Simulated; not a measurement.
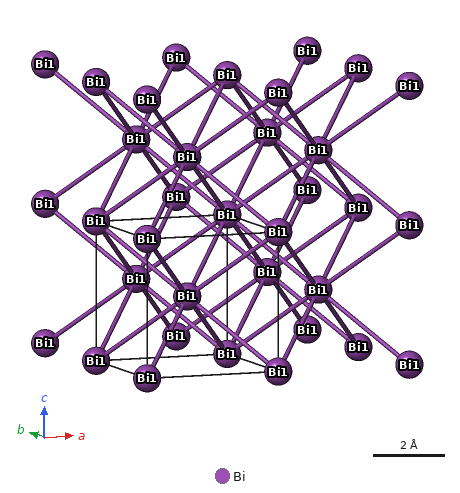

Reference structure: a symmetric starting cell of Bi. Style: ball-and-stick. Shown: the conventional cell (2 times the calculation's cell), repeated 2 × 2 × 2 with one cell outlined, slightly off an axis. Lengths and directions refer to the drawn axes.

Method: DFT PBE, scalar-relativistic, plane waves, PAW. Set-up: plane-wave cutoff 420 eV; k-point mesh 16 × 16 × 16; occupations gaussian; smearing width 0.1 eV; no spin polarisation.

Now this is done to it. All lengths are scaled by +3.4 % (volume +10.6 %), the atoms keeping their fractional coordinates. No relaxation follows. The starting cell wasn't computed here and needn't be at equilibrium, so the pressure needn't be due to the change alone.

**What is the effect?**

Among the bonded contacts that change: Bi–Bi 3.432 → 3.549 Å. The space group stays Im-3m (No. 229). The pressure is −3.6 GPa (not all of it need come from the change, since the unchanged cell can be under pressure at this level too). All forces vanish by symmetry.

The changed structure in the same view:

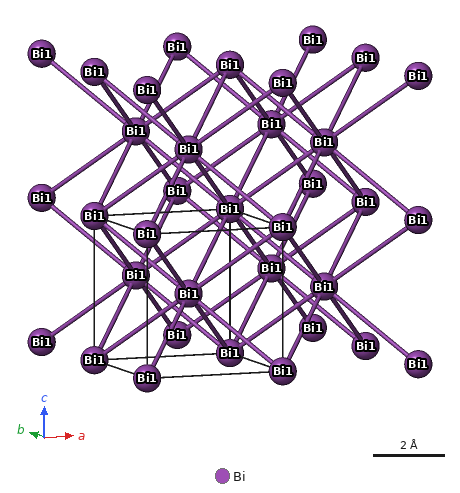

The PBE single point behind this needed 2.5 s of wall time on one thread (processor not recorded). The program was a development build.
